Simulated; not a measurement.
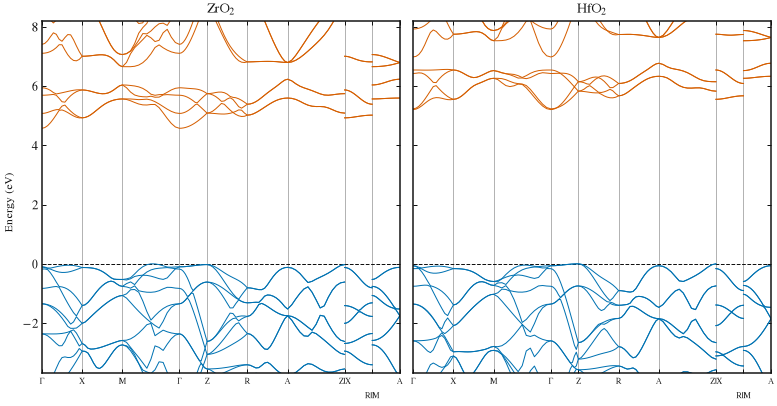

Band structures of two compounds with space group P4_2/nmc and 6 atoms in the cell that differ in one element, each in its own cell. Zero is the valence-band top, or the Fermi level for a metal. Level of theory: DFT r2SCAN, scalar-relativistic, plane waves, PAW, no spin polarisation.

### What does putting Hf in place of Zr do to the gap?

Gaps along the path: ZrO₂ 4.57 eV (indirect), at 11.5 Å³ per atom; HfO₂ 5.21 eV (indirect), at 11.4 Å³ per atom. Going from Zr to the heavier Hf widens the gap by 0.63 eV.

Spin-orbit coupling is left out, which matters for Hf.

Time and hardware: of two timed runs behind this (r2SCAN single point), the shorter took 35 s of wall time and the longer 37 s, on 2 threads of Arm Neoverse V2. Shared hosts; development build.
